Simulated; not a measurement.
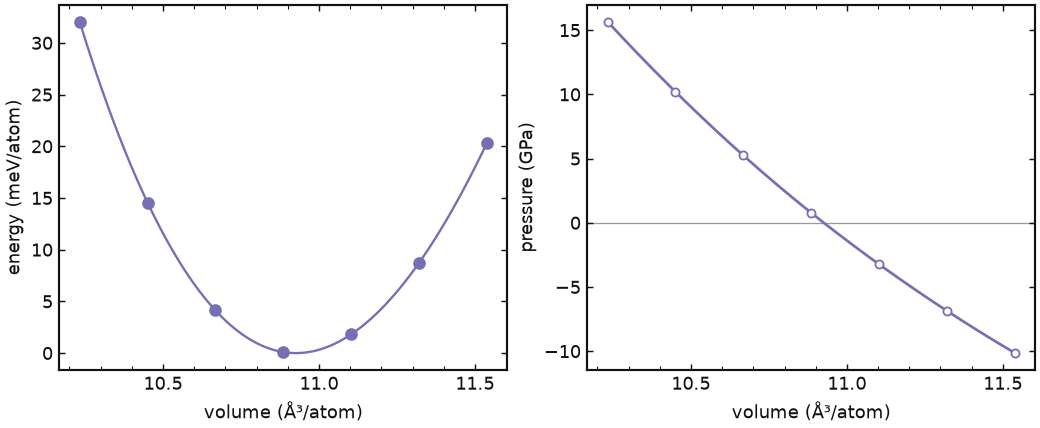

The picture above shows the energy and pressure against volume for Co, space group P-3m1 (No. 164).

Starting cell:
```
CELL_PARAMETERS angstrom
2.48736 0.00000 0.00000
-1.24368 2.15412 0.00000
0.00000 0.00000 4.06329
ATOMIC_POSITIONS crystal
Co 0.33333 0.66667 0.74014
Co 0.66667 0.33333 0.25986
```

How it was computed, with an electronic-structure code: plane-wave DFT, collinear spins; energies at scaled volumes of the given cell, shape and fractions fixed, counted from the fit's minimum, third-order Birch-Murnaghan fit. Level: PBE, collinear spin.

```tsv
setting	value
k mesh	12×12×7
occupations	Fermi–Dirac
smearing width	0.05 eV
potentials	built-in PAW
wave cutoff	420 eV
density cutoff	1680 eV
```

Give the fitted equation-of-state parameters.

Answer. A third-order Birch–Murnaghan fit gives V0 = 10.93 Å³/atom, B0 = 208 GPa and B′ = 4.2.

Read off the course of the pressure.

Answer. It falls from 15.66 GPa at volume 10.23 Å³/atom to −10.15 GPa at 11.54 Å³/atom, and changes sign near 10.93 Å³/atom.

Note: shape and atomic fractions are frozen while scaling, which makes layered, chain and framework solids too stiff.

Cost: the PBE equation of state behind this (2 atoms in its input) took 61 s of wall time on 2 threads of Intel Xeon at 2.7 GHz. The host was shared, so the time is rough. The program was a development build.
